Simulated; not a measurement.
**Geometry relaxation, with input and output: Al$_{7}$SiP$_{8}$ (charge −1) (part 2 of 2)**

The same run, continued: Al$_{7}$SiP$_{8}$ (defect cell, 16 atoms in the cell, total charge −1); DFT PBE, scalar-relativistic, plane waves, PAW, no spin polarisation; cutoff 420 eV, 3×3×3 k-mesh, Gaussian smearing of 0.01 eV. The structure derives from a Materials Project entry. It belongs to a series of runs on one base structure; here: Si on a Al site (a), charge -1, atoms relaxed at the host's cell.

Geometry of the input (Å; fractional positions):
```
0.0000  5.5073  -5.5073
5.5073  5.5073  0.0000
5.5073  0.0000  -5.5073
Si -0.0000  0.0000  0.5000
Al -0.0012  0.5012  0.4988
Al 0.5012  -0.0012  0.4988
Al 0.5012  0.5012  0.4988
Al -0.0012  -0.0012  1.0012
Al -0.0012  0.5012  1.0012
Al 0.5012  -0.0012  1.0012
Al 0.5000  0.5000  1.0000
P  0.1232  0.1232  0.1304
P  0.1252  0.6249  0.1249
P  0.6249  0.1252  0.1249
P  0.6249  0.6249  0.1249
P  0.1232  0.1232  0.6232
P  0.1232  0.6304  0.6232
P  0.6304  0.1232  0.6232
P  0.6249  0.6249  0.6252
```

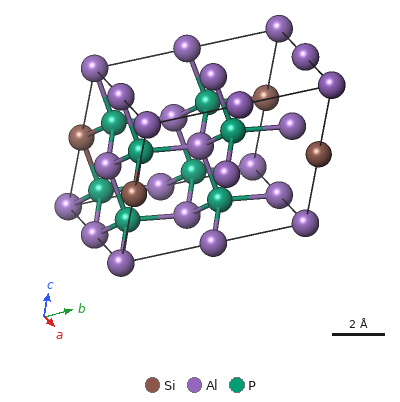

*The geometry at step 2 of the log (ball-and-stick view of the cell of the calculation, seen slightly off an axis).*

### The program's output, continued
```
--- Per-component energies (eV) ---
  E_band       = 29.217491
  E_kinetic    = 770.618642
  E_local      = -691.615114  (includes V_loc(G=0)·N_el)
  E_nonlocal   = 371.335666
  E_hartree    = 206.309243
  E_xc         = -832.563786
  E_vxc        = -744.677434  (∫ρ·V_xc dr)
  E_paw        = -8339.916306  (= ΣΔE_a)
  E_vpaw       = -89.061361  (= ΣTr[D̂ρ^β])
  E_aug_tail   = 0.000016  (compensation charges beyond the density's cutoff)
  E_ewald      = -1929.425825
  E_smearing   = -0.003302  (= −TS)
  E_closure    = -0.000000  (closes the sum)
  E_deformation_potential = -11.807505  (in the stress; not in F)
  Σ components = -10445.260766   (vs F -10445.260766, Δ=0.00e0)
--- Forces (eV/Å), atoms counted from 1 ---
  atom   1  Si    -0.00000000    -0.00000000    -0.00000000
  atom   2  Al     0.00000000     0.00000000    -0.02464825
  atom   3  Al     0.02464825    -0.00000000     0.00000000
  atom   4  Al     0.00000000    -0.02464825    -0.00000000
  atom   5  Al     0.00000000     0.02464825    -0.00000000
  atom   6  Al    -0.02464825     0.00000000    -0.00000000
  atom   7  Al     0.00000000     0.00000000     0.02464825
  atom   8  Al     0.00000000     0.00000000    -0.00000000
  atom   9  P      0.00482802    -0.00482802    -0.00482802
  atom  10  P     -0.00340522     0.00340522    -0.00340522
  atom  11  P      0.00340522     0.00340522     0.00340522
  atom  12  P     -0.00340522    -0.00340522     0.00340522
  atom  13  P     -0.00482802    -0.00482802     0.00482802
  atom  14  P      0.00482802     0.00482802     0.00482802
  atom  15  P     -0.00482802     0.00482802    -0.00482802
  atom  16  P      0.00340522    -0.00340522    -0.00340522
  max |Σ_I F_I| component: 2.17e-17 eV/Å
--- Charged-cell corrections in eV (Makov–Payne, q = -1.000 e, ε = 10.383) ---
  F (periodic)     = -10445.260766  (uncorrected; the corrections below are reported, never added to it)
  E_corr1          = +0.288649  (monopole, q²α_M/2εL)
  F Makov-Payne    = -10444.972117  (F + E_corr1; no measured alignment; for a localised charge, not one spread in a band: unchecked)
  no potential alignment in this run, which stands beside a crystal: run the host's input off dft write-host-input, and read the two finished runs by dft place-levels (neither reads a slab, a wire or a sheet, whose cell leaves a vacuum)
--- Band table (eV) ---
  k-point 0: bands = ["-6.8112", "-5.2904", "-5.0347", "-5.0347", "-5.0347", "-4.3934", "-4.3934", "-4.3934", "-1.9841", "-0.7044", "-0.7044", "-0.7044", "-0.5245", "-0.4165", "-0.4165", "2.3640", "2.3640", "2.3640", "2.7358", "2.7358", "2.7358", "3.7539", "3.7539", "3.7539", "4.0328", "4.0328", "4.0328", "4.0420", "4.0420", "4.7285", "4.7285", "4.7285", "5.9457", "6.2550", "6.2550", "6.2550", "7.1865", "7.1865", "7.3453", "7.4259", "7.4259", "7.4259", "7.7935", "8.8193", "8.8193", "8.8193", "9.4669", "9.4669", "9.4669"]
  k-point 1: bands = ["-6.5445", "-5.6935", "-5.0666", "-4.9353", "-4.9353", "-4.6298", "-4.5838", "-4.5838", "-1.5824", "-0.3566", "-0.3566", "-0.1813", "-0.0512", "-0.0512", "0.3841", "1.7154", "1.9738", "1.9738", "2.5202", "2.6549", "2.6549", "2.8525", "2.8525", "2.9192", "2.9872", "3.4666", "3.4666", "3.6146", "4.0996", "4.0996", "4.4935", "4.4935", "6.4393", "6.9540", "6.9540", "7.3467", "7.8597", "7.9595", "7.9595", "8.2059", "8.3029", "8.5562", "8.5562", "9.2929", "9.2929", "9.3574", "9.7502", "9.7502", "9.8022"]
  k-point 2: bands = ["-6.4535", "-5.5080", "-5.1414", "-5.1191", "-5.1191", "-5.0539", "-4.3604", "-4.3604", "-1.4700", "-0.1530", "-0.0775", "-0.0007", "0.0403", "0.0403", "0.7278", "1.6345", "1.9265", "1.9265", "1.9392", "2.3609", "2.5062", "2.5062", "2.6263", "2.9734", "2.9734", "3.0132", "3.7337", "3.7337", "3.9551", "4.0074", "4.0524", "4.0524", "6.6731", "7.3929", "7.9053", "7.9531", "7.9531", "8.0675", "8.4041", "8.4652", "8.4652", "8.7799", "8.9923", "9.2207", "9.5320", "9.5320", "9.6299", "9.8126", "10.0401"]
  k-point 3: bands = ["-6.2262", "-5.7183", "-5.6006", "-5.0402", "-5.0043", "-4.6269", "-4.5363", "-4.5231", "-1.3384", "-0.1503", "-0.0965", "0.2287", "0.4171", "0.9323", "1.0493", "1.2951", "1.5024", "1.6863", "1.7547", "1.9543", "2.1332", "2.4168", "2.7344", "3.0071", "3.1626", "3.1951", "3.2447", "3.4284", "3.4328", "3.5290", "3.6476", "4.4142", "7.1531", "7.8314", "8.0086", "8.3309", "8.4658", "8.4892", "8.7517", "8.8710", "9.0756", "9.2349", "9.2811", "9.5685", "9.5832", "9.6538", "9.7149", "9.8664", "9.9833"]
--- Relaxed structure (3 steps of the walk, 3 accepted, 0 SCFs on fresh bases) ---
  F+E_penalty+E_count = -10445.26076634 eV   max|allowed force component| = 2.465e-2 eV/Å
  atoms:
    - { symbol: Si, position: [0.0, 0.0, 0.5] }
    - { symbol: Al, position: [-0.00048674246221741546, 0.5004867424622175, 0.4995132575377826] }
    - { symbol: Al, position: [0.5004867424622175, -0.00048674246221741546, 0.4995132575377826] }
    - { symbol: Al, position: [0.5004867424622174, 0.5004867424622175, 0.49951325753778264] }
    - { symbol: Al, position: [-0.00048674246221735995, -0.00048674246221735995, 1.0004867424622175] }
    - { symbol: Al, position: [-0.00048674246221724893, 0.5004867424622174, 1.0004867424622175] }
    - { symbol: Al, position: [0.5004867424622172, -0.00048674246221724893, 1.0004867424622175] }
    - { symbol: Al, position: [0.5, 0.5000000000000001, 0.9999999999999998] }
    - { symbol: P, position: [0.12304505664802436, 0.12304505664802437, 0.13086483005592692] }
    - { symbol: P, position: [0.12481504939584293, 0.6250616502013857, 0.12506165020138565] }
    - { symbol: P, position: [0.6250616502013857, 0.12481504939584293, 0.12506165020138565] }
    - { symbol: P, position: [0.6250616502013857, 0.6250616502013857, 0.1250616502013857] }
    - { symbol: P, position: [0.12304505664802434, 0.12304505664802434, 0.6230450566480245] }
    - { symbol: P, position: [0.12304505664802445, 0.6308648300559268, 0.6230450566480243] }
    - { symbol: P, position: [0.6308648300559268, 0.12304505664802445, 0.6230450566480243] }
    - { symbol: P, position: [0.6250616502013857, 0.6250616502013857, 0.6248150493958429] }
```

### Trajectory as extended XYZ (Å, eV, eV/Å), 3 frames, from step=1 to step=3
```
16
Lattice="0.0000 5.5073 -5.5073 5.5073 5.5073 0.0000 5.5073 0.0000 -5.5073" Properties=species:S:1:pos:R:3:forces:R:3 step=1 energy=-10445.25735
Si    2.7537    0.0000   -2.7537    0.0000   0.0000   0.0000
Al    5.5073    2.7537   -2.7403    0.0000   0.0000  -0.1061
Al    2.7403    2.7537   -5.5073    0.1061   0.0000   0.0000
Al    5.5073    5.5208   -5.5073    0.0000  -0.1061   0.0000
Al    5.5073   -0.0134   -5.5073    0.0000   0.1061   0.0000
Al    8.2744    2.7537   -5.5073   -0.1061   0.0000   0.0000
Al    5.5073    2.7537   -8.2744    0.0000   0.0000   0.1061
Al    8.2610    5.5073   -8.2610    0.0000   0.0000   0.0000
P     1.3965    1.3572   -1.3965    0.0153  -0.0153  -0.0153
P     4.1297    4.1314   -1.3777    0.0071  -0.0071   0.0071
P     1.3777    4.1314   -4.1297   -0.0071  -0.0071  -0.0071
P     4.1297    6.8833   -4.1297    0.0071   0.0071  -0.0071
P     4.1108    1.3572   -4.1108   -0.0153  -0.0153   0.0153
P     6.9039    4.1502   -4.1108    0.0153   0.0153   0.0153
P     4.1108    4.1502   -6.9039   -0.0153   0.0153  -0.0153
P     6.8850    6.8833   -6.8850   -0.0071   0.0071   0.0071
16
Lattice="0.0000 5.5073 -5.5073 5.5073 5.5073 0.0000 5.5073 0.0000 -5.5073" Properties=species:S:1:pos:R:3:forces:R:3 step=2 energy=-10445.26077
Si    2.7537    0.0000   -2.7537    0.0000   0.0000   0.0000
Al    5.5073    2.7537   -2.7483    0.0000   0.0000  -0.0247
Al    2.7483    2.7537   -5.5073    0.0247   0.0000   0.0000
Al    5.5073    5.5127   -5.5073    0.0000  -0.0247   0.0000
Al    5.5073   -0.0054   -5.5073    0.0000   0.0247   0.0000
Al    8.2664    2.7537   -5.5073   -0.0247   0.0000   0.0000
Al    5.5073    2.7537   -8.2664    0.0000   0.0000   0.0247
Al    8.2610    5.5073   -8.2610    0.0000   0.0000   0.0000
P     1.3984    1.3553   -1.3984    0.0048  -0.0048  -0.0048
P     4.1312    4.1298   -1.3762   -0.0034   0.0034  -0.0034
P     1.3762    4.1298   -4.1312    0.0034   0.0034   0.0034
P     4.1312    6.8849   -4.1312   -0.0034  -0.0034   0.0034
P     4.1090    1.3553   -4.1090   -0.0048  -0.0048   0.0048
P     6.9057    4.1520   -4.1090    0.0048   0.0048   0.0048
P     4.1090    4.1520   -6.9057   -0.0048   0.0048  -0.0048
P     6.8835    6.8849   -6.8835    0.0034  -0.0034  -0.0034
16
Lattice="0.0000 5.5073 -5.5073 5.5073 5.5073 0.0000 5.5073 0.0000 -5.5073" Properties=species:S:1:pos:R:3:forces:R:3 step=3 energy=-10445.26077
Si    2.7537    0.0000   -2.7537    0.0000   0.0000   0.0000
Al    5.5073    2.7537   -2.7483    0.0000   0.0000  -0.0246
Al    2.7483    2.7537   -5.5073    0.0246   0.0000   0.0000
Al    5.5073    5.5127   -5.5073    0.0000  -0.0246   0.0000
Al    5.5073   -0.0054   -5.5073    0.0000   0.0246   0.0000
Al    8.2664    2.7537   -5.5073   -0.0246   0.0000   0.0000
Al    5.5073    2.7537   -8.2664    0.0000   0.0000   0.0246
Al    8.2610    5.5073   -8.2610    0.0000   0.0000   0.0000
P     1.3984    1.3553   -1.3984    0.0048  -0.0048  -0.0048
P     4.1312    4.1298   -1.3762   -0.0034   0.0034  -0.0034
P     1.3762    4.1298   -4.1312    0.0034   0.0034   0.0034
P     4.1312    6.8849   -4.1312   -0.0034  -0.0034   0.0034
P     4.1090    1.3553   -4.1090   -0.0048  -0.0048   0.0048
P     6.9057    4.1520   -4.1090    0.0048   0.0048   0.0048
P     4.1090    4.1520   -6.9057   -0.0048   0.0048  -0.0048
P     6.8835    6.8849   -6.8835    0.0034  -0.0034  -0.0034
```

### Results in brief

| quantity | value |
| --- | --- |
| outcome | converged |
| electrons treated | 66 |
| free energy | −10445.2608 eV |
| Fermi energy | 6.955 eV |
| gap on the k-point mesh | none (metallic) |
| final volume | 334.08 Å³ |
| largest force (length of the vector) at the end | 0.025 eV/Å |
| hardware | 4 threads of Arm Neoverse V1, 24 GiB of memory available, shared host |
| wall time | 6.7 s (CPU time 23 s) |
| peak memory | 0.64 GiB |

The cell is charged and computed with a neutralising background, so its energy and pressure depend on the cell and aren't those of a real crystal.
